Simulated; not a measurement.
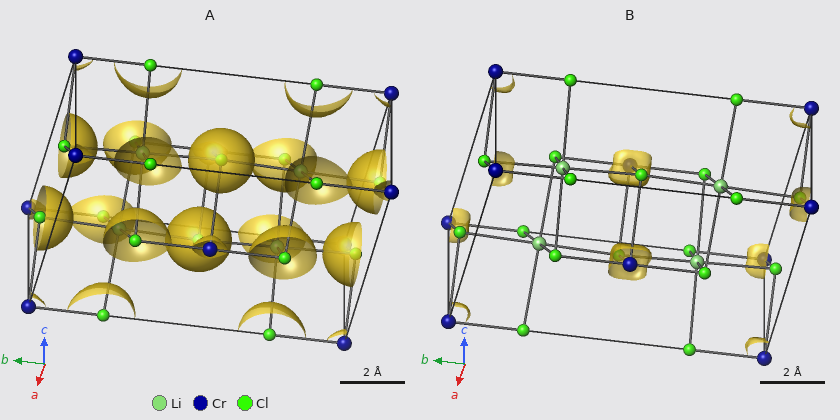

Li2CrCl4: densities of the states in two energy windows, as isosurfaces (each at a level of its own) in the conventional cell.

Space group C2/m; spin-polarised. Net moment 4.0 μB in the 7-atom cell of the calculation; other magnetic orders weren't tried. The cell comes from a database of computed structures, not from a measurement.

Computed with an electronic-structure code, DFT PBE, scalar-relativistic, plane waves, PAW.

In a PAW calculation such maps are meaningful between the atoms, not at the nuclei.

### The windows, about the valence-band maximum, are −6.3 to −3.0 eV and −1.5 to −0.9 eV. Which panel shows which?

Panel A: −6.3 to −3.0 eV, a separate group of bands, mainly Cl 3p (90 %).
Panel B: −1.5 to −0.9 eV, a separate group of bands, mainly Cr 3d (90 %) and Cl 3p (10 %).
The characters are Löwdin shares on a minimal set of atomic orbitals.

The run took 33 s on 2 threads of Arm Neoverse N1, on a shared host, peak memory 0.68 GiB.
